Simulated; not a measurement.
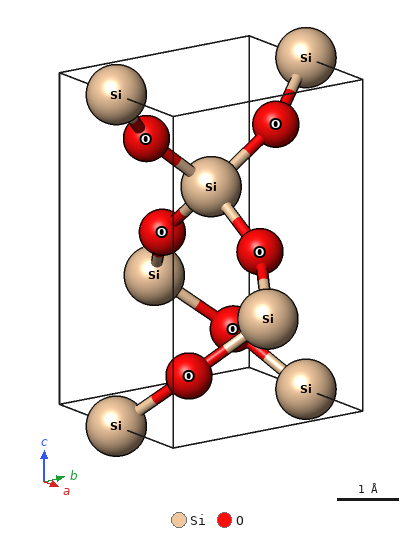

View slightly off an axis, drawn as a ball-and-stick model. The edges of the conventional unit cell are marked.

The box has a = 5.06 Å, b = 5.06 Å, c = 5.54 Å, α = 90.00°, β = 90.00°, γ = 120.00°.

Q: Find the formula by counting the atoms in the cell.

A: SiO₂. The cell holds 3 Si, 6 O, counting shared atoms by their share.

Q: Which atoms are bonded to Si?

A: Each Si has four O in a tetrahedral arrangement at about 1.6 Å.

Q: How do the bonded atoms link up through the crystal?

A: The bonds build a three-dimensional framework.

The model was built from a structure listed in the Materials Project. Earlier steps of the study, as a rule a relaxation of our own, may have changed the cell and positions, so they can lie some per cent off the listed ones. A calculation with the program used it as input.

Run time: a run of the LDA single point behind this (9 atoms in its input) needed 17 s (wall time) on 2 threads of AMD EPYC (Zen 3), with a peak memory of 0.36 GiB. The host was shared, and the program was a development build.
